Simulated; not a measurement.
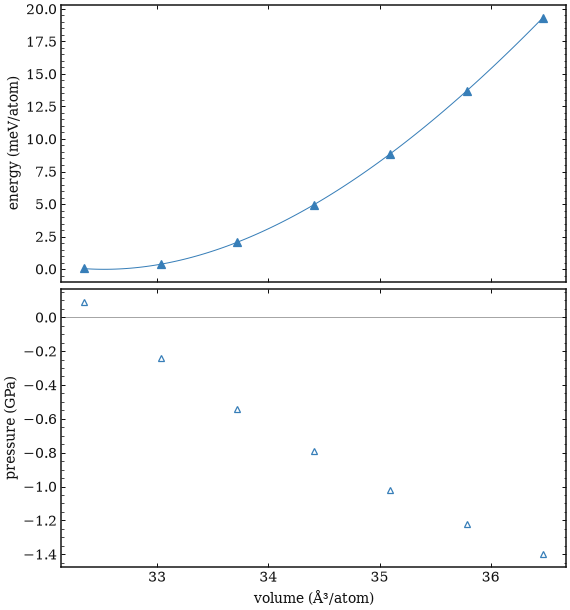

The plot gives the computed energy and pressure against volume for RbAu, space group Pm-3m (No. 221).

Cell as given: a = 4.098 Å, b = 4.098 Å, c = 4.098 Å, α = 90.00°, β = 90.00°, γ = 90.00°; 2 atoms.

Calculation: all-electron LAPW DFT, no spin polarisation; energies at scaled volumes of the given cell, shape and fractions fixed, counted from the fit's minimum, third-order Birch-Murnaghan fit. Level: PBEsol.

k mesh 7×7×7; occupations Fermi–Dirac; smearing width 0.05 eV; potentials all electron LAPW, scalar relativistic; program settings basis error eV/atom 0.001.

Question: How stiff is the solid, and where is its volume at rest?

Answer: A third-order Birch–Murnaghan fit gives V0 = 32.52 Å³/atom, B0 = 16.3 GPa and B′ = 5.0.

Question: How does the pressure vary with volume?

Answer: It falls from 0.09 GPa at volume 32.35 Å³/atom to −1.40 GPa at 36.47 Å³/atom.

Limits of the calculation: spin-orbit coupling left out, heavy elements.

Cost: the PBEsol equation of state behind this (2 atoms in its input) took 59 s of wall time on one thread of Intel Xeon at 2.7 GHz. The host was shared, and the program was a development build.
